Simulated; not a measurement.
**Run report: Al₁₆N₁₅, geometry relaxation (part 1 of 2)**

Al₁₆N₁₅ (defect cell, 31 atoms in the cell), computed with DFT PBE, scalar-relativistic, plane waves, PAW, spin-polarised.

The structure derives from a Materials Project entry. It belongs to a series of runs on one base structure; here: N vacancy (site c), charge +0, atoms relaxed at the host's cell, started again with a moment of 3 μB.

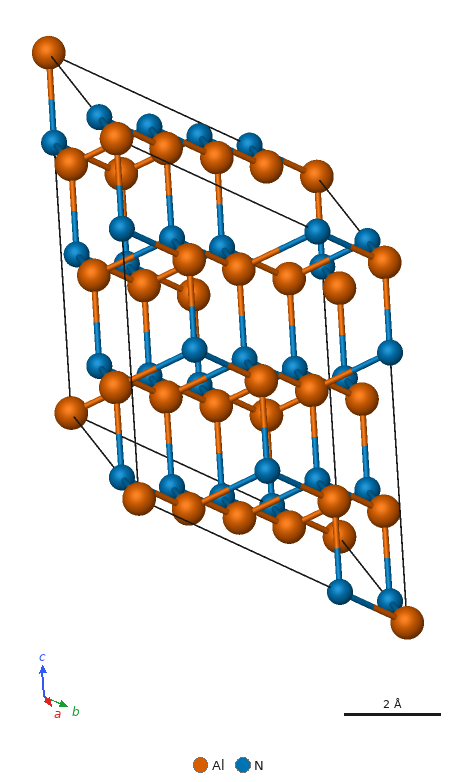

The starting structure (ball-and-stick view of the cell of the calculation, seen slightly off an axis). An atom can appear more than once, as a periodic image. Near neighbours in the periodic cell (some may lie outside the picture): Al has 3 N at 1.90 Å; Al has 4 N at 1.90 to 1.92 Å; N has 4 Al at 1.90 to 1.92 Å.

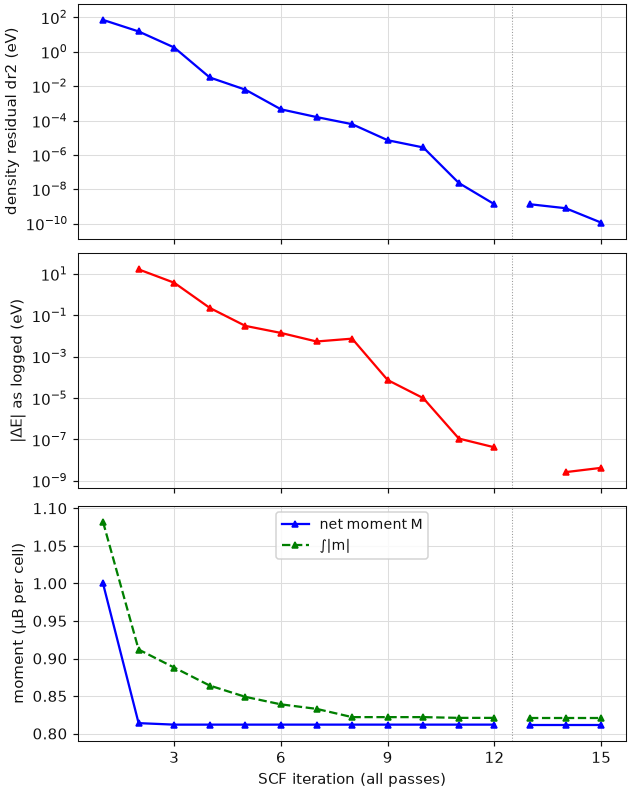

Convergence of the self-consistent field: density residual dr2, size of the energy change and magnetic moment against the SCF iteration. The dotted lines part the SCF passes of the relaxation: geometry steps, rejected trials and re-solves on a re-selected basis. The passes take 12 and 3 iterations. The net moment goes from 1.0 to 0.8 μB per cell.

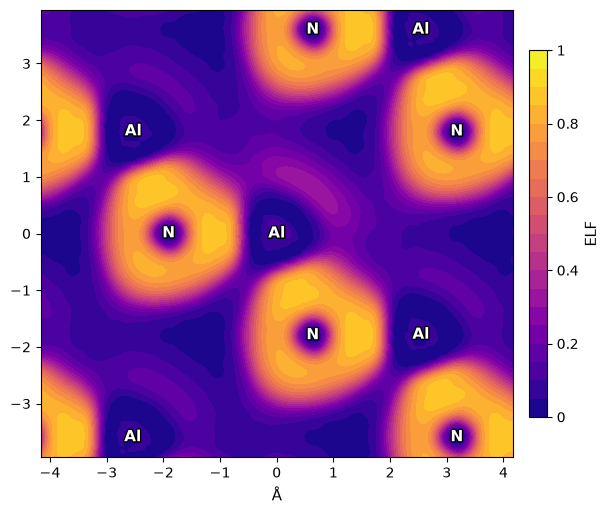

ELF on the (100) plane of the calculation cell. The section cuts through Al and N sites. Al–N (1.90 Å): the ELF is about 0.85 at the midpoint. In a PAW calculation such maps are meaningful between the atoms, not at the nuclei.

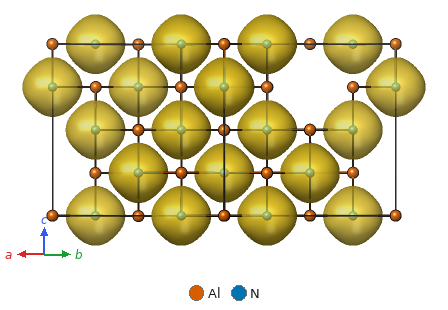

Isosurface of the valence electron density at 0.4 e/Å³ (yellow), seen along [110]. Sticks mark near contacts. The outline is the calculation cell. At this value the density breaks into separate islands; it holds about 65 % of the electrons treated as valence. On the grid the lowest density along these lines, outside the cores, is 0.56 e/Å³ (Al–N, 1.90 Å).

The input and output of the run follow.

## Input
```yaml
crystal:
  lattice:
    - [-4.4031742015, -4.4031742015, 4.4031742015]
    - [4.4031742015, -4.4031742015, -4.4031742015]
    - [4.4031742015, 4.4031742015, 4.4031742015]
  atoms:
    - { symbol: Al, position: [0.25, 0.0008411085, 0.75], spin: 0.75 }
    - { symbol: Al, position: [0.0016204361, 0.0006365409, 0.0006365409] }
    - { symbol: Al, position: [0.5008411085, 0.75, 0.75], spin: 0.75 }
    - { symbol: Al, position: [0.25, 0.75, 0.0008411085], spin: 0.75 }
    - { symbol: Al, position: [-0.0006365409, 0.75, 0.2509838952] }
    - { symbol: Al, position: [0.7490161048, -0.0016204361, 0.2490161048] }
    - { symbol: Al, position: [0.5006365409, 0.0006365409, 0.5016204361] }
    - { symbol: Al, position: [-0.0006365409, 0.2509838952, 0.75] }
    - { symbol: Al, position: [0.7509838952, 0.4993634591, 0.75] }
    - { symbol: Al, position: [0.5006365409, 0.5016204361, 0.0006365409] }
    - { symbol: Al, position: [0.25, 0.4993634591, 0.2509838952] }
    - { symbol: Al, position: [-0.0008411085, 0.4991588915, 0.4991588915], spin: 0.75 }
    - { symbol: Al, position: [0.7509838952, 0.75, 0.4993634591] }
    - { symbol: Al, position: [0.7490161048, 0.2490161048, -0.0016204361] }
    - { symbol: Al, position: [0.4983795639, 0.2490161048, 0.2490161048] }
    - { symbol: Al, position: [0.25, 0.2509838952, 0.4993634591] }
    - { symbol: "N", position: [3.4391e-05, 0.75, -6.4691e-05] }
    - { symbol: "N", position: [0.499935309, 0.500034391, 0.75] }
    - { symbol: "N", position: [0.25, 0.500034391, -6.4691e-05] }
    - { symbol: "N", position: [6.4691e-05, 0.500064691, 0.250099082] }
    - { symbol: "N", position: [0.75, 0.75, 0.25] }
    - { symbol: "N", position: [0.499935309, 0.75, 0.500034391] }
    - { symbol: "N", position: [3.4391e-05, -6.4691e-05, 0.75] }
    - { symbol: "N", position: [0.75, 0.25, 0.75] }
    - { symbol: "N", position: [0.499965609, 0.249900918, -3.4391e-05] }
    - { symbol: "N", position: [0.25, 0.25, 0.25] }
    - { symbol: "N", position: [6.4691e-05, 0.250099082, 0.500064691] }
    - { symbol: "N", position: [0.750099082, 0.500064691, 0.500064691] }
    - { symbol: "N", position: [0.749900918, -3.4391e-05, -3.4391e-05] }
    - { symbol: "N", position: [0.499965609, -3.4391e-05, 0.249900918] }
    - { symbol: "N", position: [0.25, -6.4691e-05, 0.500034391] }
  host:
    lattice:
      - [0.0, 2.2015871008, 2.2015871008]
      - [2.2015871008, 0.0, 2.2015871008]
      - [2.2015871008, 2.2015871008, 0.0]
    atoms:
      - { symbol: Al, position: [0.0, 0.0, 0.0] }
      - { symbol: "N", position: [0.75, 0.75, 0.75] }
basis:
  ecutwfc: 420
  xc_grid: 2
kpoints:
  mp_grid: { grid: [4, 4, 4], shift: [0.5, 0.5, 0.5] }
hamiltonian:
  xc: pbe
scf:
  occupations: { method: gaussian, width: 0.01 }
output:
  forces: true
  stress: false
  eigenvalues: true
  populations: true
  charged_corrections:
    defect_position: [0.25, 0.75, 0.75]
    epsilon: [[8.6591, 0.0, 0.0], [0.0, 8.6591, 0.0], [0.0, 0.0, 8.6591]]
  write_density: true
  write_potential: true
  elf: true
  volumetric_format: npy
magnetization:
  spin_polarized: true
relax:
  adjacent_minimum: "off"
  f_tol: 0.025
  max_steps: 45
```

Run as:
```bash
dft run input.yaml --threads 4 --pin off --max-ram 10240MiB --backend cpu --events-out ev --progress --plain --runs-dir out
```

## Output
```
Engine: dft, aarch64-unknown-linux-gnu
Pseudopotentials: kind: paw
Pseudopotential: Al, paw, valence charge 3, recommended cutoff 420 eV (normal), Al.paw
Pseudopotential: N, paw, valence charge 5, recommended cutoff 420 eV (normal), N.paw
Functional definition: PBE
  parameter kappa = 0.804
  parameter beta = 0.06672455060314922
  exchange = pbe_x(kappa = kappa, mu = beta*pi^2/3)
  correlation = pbe_c(beta = beta)
Crystal: 31 atoms, lattice volume = 341.474 Å³
Basis set: ecut = 420 eV, 6699 PW (Γ), exchange–correlation on 108×108×108 points (8 copies of the dense FFT grid, shifted against one another)
Bands: 94, of which v1, the nominal top of the filled ones, is band 62 counted from 1 (61 counted from 0)
Symmetry: 24 space group operations
Space group: I-43m (ITA 217), of the structure as read, at distance tolerance 7.0e-5 Å
Magnetic group: BNS 217.78 (UNI 1580), of the structure as read, at distance tolerance 7.0e-5 Å
k-points: 6 of 64 (time reversal used)
Non-local potential: Al, projectors of the file, l = 0: 2, l = 1: 2, l = 2: 1
Non-local potential: N, projectors of the file, l = 0: 2, l = 1: 2, l = 2: 1
PAW form: soft (Blöchl's): semilocal exchange-correlation on the pseudo side does not see the compensation charge
PAW one-centre angular grid: Al, 110 points (default); XC on 64 Gauss nodes
PAW one-centre angular grid: N, 110 points (default); XC on 64 Gauss nodes
Initial density: superposition of atomic densities (chi_scale 0.1, normalization cell, long waves kept (reshape's long-wave potential 0.14 eV rms))
Starting moments: Σ|m| = 3 μB on 4 of 31 sites
Initial wavefunctions: pseudopotential atomic-orbital guess
Functional: x = pbe(κ = 0.804, μ = 0.2195149727645171), c = pbe(β = 0.06672455060314922)
SCF iter   1: F=—  HF=-14417.758347 eV  |F-HF|=—  |Δ(HF+E_count)|=         —  Δρ=6.51e-2 (↑6.49e-2 ↓6.51e-2)  dr2=7.19e1  dr2_m=9.21e-2  M=1.000 μB ∫|m|=1.082 μB  β_m=0.30  ethr=3.10e-3  ⟨swp⟩=5.7  Hψ=4698  notcnv=0  defer=170
preconditioner: auto → Resta (q_TF=auto, 2.301 Å⁻¹)  ε∞=3.6  [insulator: Δε(μ)=0.029 eV  Ē_g=13.872 eV  σ=0.010 eV  W_gap=0.96  n_scr=78 (ndim 8)  ℏωp=22.3 eV  f_vac=0.000  D(μ)=2.81/eV (n_scr^D=12)  ε∞_Penn≈3.6]
spin=Collinear: Resta preconditioning applied to the charge; magnetization (m = ρ↑ − ρ↓) channel mixes plain (no charge-response kernel on spin).
SCF iter   2: F=—  HF=-14401.557205 eV  |F-HF|=—  |Δ(HF+E_count)|=    1.62e1  Δρ=3.02e-2 (↑2.97e-2 ↓3.02e-2)  dr2=1.53e1  dr2_m=5.14e-2  M=0.814 μB ∫|m|=0.912 μB  β_m=0.30  ethr=3.10e-3  ⟨swp⟩=3.0  Hψ=2200  notcnv=0  defer=308
SCF iter   3: F=—  HF=-14397.889141 eV  |F-HF|=—  |Δ(HF+E_count)|=    3.67e0  Δρ=1.65e-2 (↑1.60e-2 ↓1.65e-2)  dr2=1.78e0  dr2_m=2.74e-2  M=0.812 μB ∫|m|=0.888 μB  β_m=0.30  ethr=3.10e-3  ⟨swp⟩=2.4  Hψ=2143  notcnv=0  defer=307
SCF iter   4: F=—  HF=-14397.665697 eV  |F-HF|=—  |Δ(HF+E_count)|=   2.23e-1  Δρ=2.97e-3 (↑2.59e-3 ↓2.97e-3)  dr2=3.21e-2  dr2_m=1.34e-2  M=0.812 μB ∫|m|=0.864 μB  β_m=0.30  ethr=1.45e-3  ⟨swp⟩=2.0  Hψ=1103  notcnv=0  defer=309
SCF iter   5: F=—  HF=-14397.695886 eV  |F-HF|=—  |Δ(HF+E_count)|=   3.02e-2  Δρ=1.89e-3 (↑1.85e-3 ↓1.89e-3)  dr2=6.27e-3  dr2_m=7.27e-3  M=0.812 μB ∫|m|=0.849 μB  β_m=0.30  ethr=2.61e-5  ⟨swp⟩=3.0  Hψ=1576  notcnv=0  defer=309
SCF iter   6: F=—  HF=-14397.709676 eV  |F-HF|=—  |Δ(HF+E_count)|=   1.38e-2  Δρ=1.19e-3 (↑1.11e-3 ↓1.19e-3)  dr2=4.51e-4  dr2_m=4.04e-3  M=0.812 μB ∫|m|=0.839 μB  β_m=0.30  ethr=5.10e-6  ⟨swp⟩=2.2  Hψ=1821  notcnv=0  defer=309
Mixer restart at iter 6: flushing history
spin-set hold released at iteration 6 (site moments contracting): the magnetisation degrees of freedom join the quasi-Newton model from the next iteration; the mixer history was flushed
SCF iter   7: F=—  HF=-14397.715008 eV  |F-HF|=—  |Δ(HF+E_count)|=   5.33e-3  Δρ=8.84e-4 (↑8.40e-4 ↓8.84e-4)  dr2=1.60e-4  dr2_m=2.30e-3  M=0.812 μB ∫|m|=0.833 μB  β_m=0.65  ethr=3.66e-7  ⟨swp⟩=2.1  Hψ=1637  notcnv=0  defer=309
SCF iter   8: F=—  HF=-14397.722314 eV  |F-HF|=—  |Δ(HF+E_count)|=   7.31e-3  Δρ=1.86e-4 (↑1.00e-4 ↓1.86e-4)  dr2=6.16e-5  dr2_m=5.56e-5  M=0.812 μB ∫|m|=0.822 μB  β_m=0.67  ethr=1.30e-7  ⟨swp⟩=3.1  Hψ=2248  notcnv=0  defer=309
SCF iter   9: F=—  HF=-14397.722387 eV  |F-HF|=—  |Δ(HF+E_count)|=   7.31e-5  Δρ=7.59e-5 (↑7.59e-5 ↓5.24e-5)  dr2=7.17e-6  dr2_m=1.17e-5  M=0.812 μB ∫|m|=0.822 μB  β_m=0.79  ethr=1.27e-8  ⟨swp⟩=20.6  Hψ=11015  notcnv=0
SCF iter  10: F=—  HF=-14397.722397 eV  |F-HF|=—  |Δ(HF+E_count)|=   9.76e-6  Δρ=2.16e-5 (↑2.16e-5 ↓1.84e-5)  dr2=2.72e-6  dr2_m=6.77e-7  M=0.812 μB ∫|m|=0.822 μB  β_m=0.70  ethr=5.83e-9  ⟨swp⟩=10.4  Hψ=7191  notcnv=0
SCF iter  11: F=—  HF=-14397.722397 eV  |F-HF|=—  |Δ(HF+E_count)|=   1.09e-7  Δρ=3.76e-6 (↑3.76e-6 ↓3.66e-6)  dr2=2.32e-8  dr2_m=3.77e-8  M=0.812 μB ∫|m|=0.821 μB  β_m=0.74  ethr=2.21e-9  ⟨swp⟩=9.2  Hψ=6770  notcnv=0
SCF iter  12: F=-14397.722397 eV  HF=-14397.722397 eV  |F-HF|=4.73e-9  |Δ(HF+E_count)|=   4.11e-8  Δρ=1.13e-6 (↑1.13e-6 ↓9.82e-7)  dr2=1.35e-9  dr2_m=3.29e-9  M=0.812 μB ∫|m|=0.821 μB  ethr=1.89e-11  ⟨swp⟩=6.8  Hψ=5145  notcnv=0
SCF 1 converged in 12 iterations: F = -14397.722397 eV  dr2 = 1.35e-9
  greatest PAW one-centre occupation: 0.790 electrons in one spin orbital (limit 2), on the N atom at site 29 (counted from 0), in its partial waves of l = 0
relax step   1: F+E_penalty+E_count = -14397.72239696 eV  Δ(F+E_penalty+E_count) = +0.000e0 eV  max|allowed force component| = 9.951e-3 eV/Å  Δτ_max = 0.0000 Å  (12 SCF iters, dr2 threshold 1.56e-5 eV, accepted)
Initial density: handed on by an earlier stage of this run
Starting moments: Σ|m| = 3 μB on 4 of 31 sites; this step starts from the density that it was given
Initial wavefunctions: those handed on with the density
iter 1 solved again at ethr=1.10e-12 eV; its pass at ethr=3.10e-3 eV (dr2=1.35e-9 eV) is discarded
SCF iter   1: F=—  HF=-14397.722397 eV  |F-HF|=—  |Δ(HF+E_count)|=         —  Δρ=1.13e-6 (↑1.13e-6 ↓9.82e-7)  dr2=1.35e-9  dr2_m=3.29e-9  M=0.812 μB ∫|m|=0.821 μB  β_m=0.30  ethr=1.10e-12  ⟨swp⟩=2.0  Hψ=3445  notcnv=0
preconditioner: auto → Resta (q_TF=auto, 2.301 Å⁻¹)  ε∞=4.1  [insulator: Δε(μ)=0.048 eV  Ē_g=12.720 eV  σ=0.010 eV  W_gap=1.00  n_scr=78 (ndim 8)  ℏωp=22.3 eV  f_vac=0.000  D(μ)=0.06/eV (n_scr^D=0)  ε∞_Penn≈4.1]
spin=Collinear: Resta preconditioning applied to the charge; magnetization (m = ρ↑ − ρ↓) channel mixes plain (no charge-response kernel on spin).
iter 2 did not close the SCF: its close was put off for a magnetic moment that had not settled (scf_convergence_deferred on its scf_iter line)
SCF iter   2: F=-14397.722397 eV  HF=-14397.722397 eV  |F-HF|=2.93e-9  |Δ(HF+E_count)|=   2.61e-9  Δρ=8.69e-7 (↑8.69e-7 ↓8.04e-7)  dr2=7.95e-10  dr2_m=2.07e-9  M=0.812 μB ∫|m|=0.821 μB  β_m=0.65  ethr=1.10e-12  ⟨swp⟩=5.0  Hψ=3952  notcnv=0
SCF iter   3: F=-14397.722397 eV  HF=-14397.722397 eV  |F-HF|=7.46e-11  |Δ(HF+E_count)|=   4.21e-9  Δρ=1.61e-7 (↑1.61e-7 ↓9.63e-8)  dr2=1.15e-10  dr2_m=2.88e-11  M=0.812 μB ∫|m|=0.821 μB  ethr=1.00e-12  ⟨swp⟩=4.0  Hψ=4702  notcnv=0
SCF 2 converged in 3 iterations: F = -14397.722397 eV  dr2 = 1.15e-10
  greatest PAW one-centre occupation: 0.790 electrons in one spin orbital (limit 2), on the N atom at site 28 (counted from 0), in its partial waves of l = 0
relax step   2: F+E_penalty+E_count = -14397.72239696 eV  Δ(F+E_penalty+E_count) = -2.014e-9 eV  max|allowed force component| = 9.949e-3 eV/Å  Δτ_max = 0.0000 Å  (3 SCF iters, accepted)
SCF converged after 3 iterations
Magnetization: 0.8125 μB (61.9062 up, 61.0938 down)
Absolute magnetization: 0.8213 μB (∫|ρ↑−ρ↓|, with the PAW one-centre terms)
Spin contamination: 0.0018 ħ² per cell (⟨S²⟩ above its minimum at these occupations)
Per-site moments (μB) at R_I (Å): [(0.012037339297364592, 0.7854315618453198), (0.0018998308860676027, 0.7834561796844451), (0.012037339297364585, 0.7854315618453197), (0.01203733929736458, 0.7854315618453194), (0.0018998308860675548, 0.7834561796844457), (0.0018998308860676218, 0.7834561796844457), (0.0018998308860675886, 0.7834561796844446), (0.0018998308860675738, 0.7834561796844457), (0.001899830886067608, 0.7834561796844448), (0.0018998308860676113, 0.7834561796844448), (0.0018998308860676161, 0.7834561796844451), (0.012037339297364637, 0.7854315618453199), (0.001899830886067513, 0.7834561796844446), (0.0018998308860675615, 0.7834561796844456), (0.0018998308860675988, 0.7834561796844451), (0.0018998308860675728, 0.7834561796844451), (0.005850428389680433, 0.78543156184532), (0.005850428389680362, 0.7854315618453198), (0.005850428389680377, 0.7854315618453194), (0.005850428389680381, 0.7854315618453199), (0.0057558488099526805, 0.7834561796844446), (0.005850428389680422, 0.7854315618453197), (0.005850428389680428, 0.7854315618453198), (0.005755848809952698, 0.7834561796844446), (0.0058504283896803995, 0.7854315618453199), (0.00575584880995269, 0.7834561796844451), (0.005850428389680433, 0.7854315618453199), (0.005850428389680316, 0.7854315618453199), (0.005850428389680386, 0.7854315618453199), (0.005850428389680458, 0.7854315618453197), (0.005850428389680401, 0.7854315618453198)]
Free energy (F): -14397.722397 eV
Harris-Foulkes:  -14397.722397 eV  (|F-HF|=7.46e-11)
Internal energy: -14397.722394 eV  (E = F + TS)
E sigma→0 (E₀):  -14397.722395 eV
Entropy (-TS):   -0.000003 eV (-0.000 meV/atom)
Fermi energy:    10.177225 eV
--- Per-component energies (eV) ---
  E_band       = 194.551488
  E_kinetic    = 2395.912709
  E_local      = -3575.748612  (includes V_loc(G=0)·N_el)
  E_nonlocal   = 839.704686
  E_hartree    = 1262.243761
  E_xc         = -1560.733467
  E_vxc        = -1639.940231  (∫ρ·V_xc dr)
  E_paw        = -9392.102081  (= ΣΔE_a)
  E_vpaw       = -349.866185  (= ΣTr[D̂ρ^β])
  E_aug_tail   = 0.001446  (compensation charges beyond the density's cutoff)
  E_ewald      = -4367.000836
  E_smearing   = -0.000003  (= −TS)
  E_closure    = -0.000000  (closes the sum)
  Σ components = -14397.722397   (vs F -14397.722397, Δ=0.00e0)
```

Run time: the PBE relaxation behind this (31 atoms in its input) took 48 s (wall time) on 4 threads of Arm Neoverse V1, with a peak memory of 1.1 GiB. The machine was shared with other jobs. The program was a development build.
